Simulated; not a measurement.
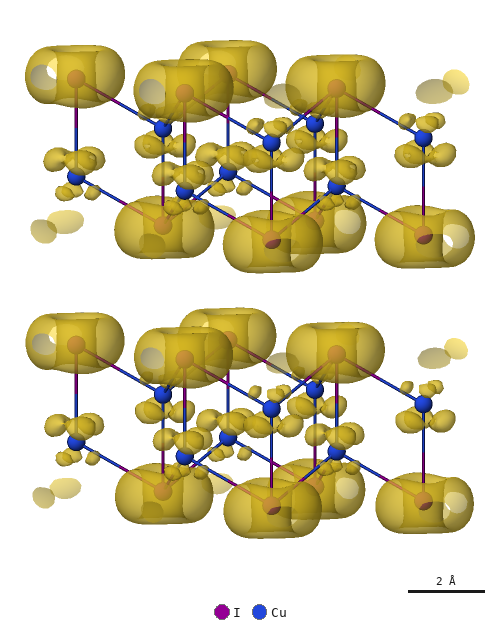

Density of all states between −1.20 and 0.00 eV (zero: the middle of the gap) of CuI(001) (P-3m1 bulk, the cell from a database of computed structures, not from a measurement, 8 atomic planes (those closer than 0.6 Å count as one), 11 Å, I-terminated): yellow isosurface at 1.3 × 10⁻² e/Å³, seen from the side.

The picture shows the smooth PAW orbitals' density alone, which lacks about 45 % of these states' charge, near the nuclei; the shares below count all of it.

Computed with DFT PBE+D3(BJ), scalar-relativistic, plane waves, PAW. Cutoff 420 eV, 15 × 15 k-points, Gaussian smearing 0.05 eV, dipole correction. The slab is a cut without reconstruction beyond its cell, at the source's lattice constants, with its lower half held fixed and the rest relaxed. No spin polarisation (the relaxation was started with spin and lost its moment; a magnetic state may still lie lower). No Hubbard term. Spin–orbit coupling is left out; with I it can shift levels and gaps.

```
CELL_PARAMETERS angstrom
4.12862 0.00000 0.00000
-2.06431 3.57549 0.00000
0.00000 0.00000 28.28818
ATOMIC_POSITIONS crystal
I 0.66667 0.33333 0.30048
Cu 0.33333 0.66667 0.34404
Cu 0.66667 0.33333 0.39160
I 0.33333 0.66667 0.43517
I 0.66667 0.33333 0.55056
Cu 0.33333 0.66667 0.59375
Cu 0.66667 0.33333 0.64184
I 0.33333 0.66667 0.68538
```

**How is this energy window spread over the atomic planes?**

The window holds 1.7 states per cell. Shares by plane (space cut midway between planes), top to bottom: I 12 %, Cu 15 %, Cu 15 %, I 11 %, I 11 %, Cu 13 %, Cu 14 %, I 11 %; the outer planes' shares include the vacuum, and density in a gap between layers is shared out between the planes on either side.

Timing: of two timed runs behind this (inputs of 8 atoms), the shorter took 2.4 min of wall time and the longer 11 min, on 2 threads of Arm Neoverse N1. Among them: PBE+D3(BJ) relaxation, 11 min. Launch command: `dft run input.yaml --threads 2 --pin off --max-ram 4423MiB --backend cpu --events-out ev --progress --plain --runs-dir out`. The hosts were shared with other jobs. The program was a development build.
